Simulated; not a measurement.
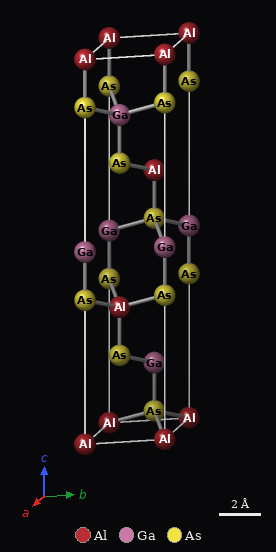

Reference structure: a crystal of AlGaAs2 (built on the database structure type) at its r2SCAN-relaxed geometry. A ball-and-stick model of the conventional cell (3 times the calculation's cell), seen slightly off an axis. Lengths and directions refer to the drawn axes.

Theory: DFT, PBE, plane waves, PAW. (plane-wave cutoff 420 eV; k-point mesh 8 × 8 × 8; occupations fermi dirac; smearing width 0.02 eV; no spin polarisation)

Now this is done to it. The cell is strained by −1.5 % along c and +3.4 % across it (volume +5.4 %). The atoms and the free axis were relaxed with r2SCAN under that strain, and this is a single point on that geometry.

What is the effect?

Answer. The energy rises by 7.9 meV per atom. Pressure: 2.3 GPa before, −1.1 GPa after. The principal stresses (compression positive) are 2.1 GPa along c and −2.8 GPa across it. The largest force is 0.079 eV/Å, on an As atom. The band gap goes from 0.88 to 0.22 eV. Among the bonded contacts that change: As–Ga 2.459 → 2.463 to 2.519 Å, Al–As 2.455 → 2.460 to 2.511 Å. The space group stays R3m (No. 160).

The changed structure in the same view:

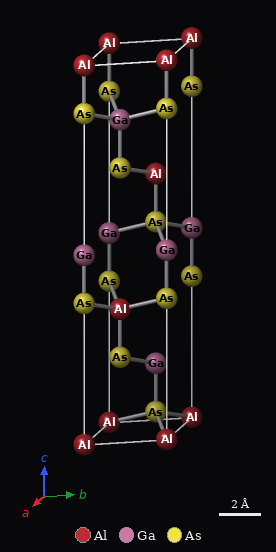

Run times: of two timed runs behind this (PBE single point; inputs of 4 atoms), the shorter needed 4.5 s of wall time and the longer 4.7 s, on 4 threads of Arm Neoverse V2. Launch command: `dft run input.yaml --threads 4 --pin off --max-ram 4608MiB --backend cpu --events-out ev --progress --plain --runs-dir out`. The hosts were shared, so the times are rough. The program was a development build.
